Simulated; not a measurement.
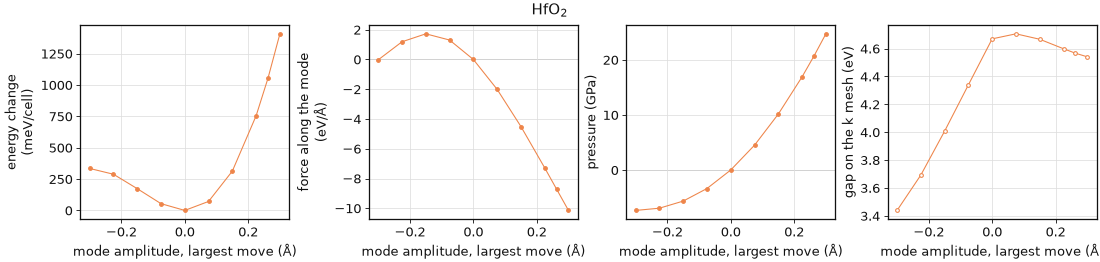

How it was computed, with an electronic-structure code: a normal mode of the cell frozen into a crystal at growing amplitude, by plane-wave density functional theory with PAW datasets, free energies less that of the undisturbed cell, pressure positive in compression; scalar-relativistic. Level: PBE, no spin polarisation.

- wave cutoff: 420 eV
- k mesh: 6×6×4
- occupations: Gaussian
- smearing width: 0.05 eV
- k shift: (0, 0, 0) (mesh steps)
- start: relaxed

The given structure:
```yaml
crystal:
  lattice:
    - [3.60430, 0.00000, 0.00000]
    - [0.00000, 3.60430, 0.00000]
    - [0.00000, 0.00000, 5.26397]
  atoms:
    - { symbol: Hf, position: [0.50000, 0.50000, 0.50000] }
    - { symbol: Hf, position: [0.00000, 0.00000, 0.00000] }
    - { symbol: O, position: [0.00000, 0.50000, 0.69325] }
    - { symbol: O, position: [0.50000, 0.00000, 0.80675] }
    - { symbol: O, position: [0.50000, 0.00000, 0.30675] }
    - { symbol: O, position: [0.00000, 0.50000, 0.19325] }
```

Displacement pattern for amplitude 1 (x, y, z for each atom, in the order of the cell):
```tsv
atom	x	y	z
Hf1	0.00	0.00	0.00
Hf2	0.00	0.00	0.00
O3	0.00	0.00	-1.00
O4	0.00	0.00	1.00
O5	0.00	0.00	1.00
O6	0.00	0.00	-1.00
```

Energy change, force along the mode, pressure and gap on the k mesh against mode amplitude for HfO₂, space group P4_2/nmc (No. 137).

The energy rises on both sides of the starting structure, which is therefore the lowest of these points. The energy change is 334.7 meV/cell at mode amplitude −0.3000 Å and 1408.1 meV/cell at 0.3000 Å; the lowest computed point is at mode amplitude 0.0000 Å (0.0 meV/cell). The force along the mode goes from 0.0 eV/Å at mode amplitude −0.3000 Å to −10.1 eV/Å at 0.3000 Å, not monotonically, with a high of 1.7 eV/Å at −0.1500 Å, and changes sign near −0.299 Å and 0.000 Å. The pressure rises from −7.3 GPa at mode amplitude −0.3000 Å to 24.7 GPa at 0.3000 Å, and changes sign near −0.001 Å. The gap on the k mesh stays open and runs from 3.439 eV at mode amplitude −0.3000 Å to 4.541 eV at 0.3000 Å, with its largest value, 4.706 eV, at 0.0750 Å.

Time and hardware: 10 of the runs behind this (PBE single point; inputs of 6 atoms) took 2.5 to 4.3 s of wall time each (median 2.5 s), on 1 to 2 threads of Arm Neoverse V2. Launch command of the longest: `dft run input.yaml --threads 1 --pin off --max-ram 2560MiB --backend cpu --events-out ev --progress --plain --runs-dir out`. The hosts were shared with other jobs. The program was a development build.
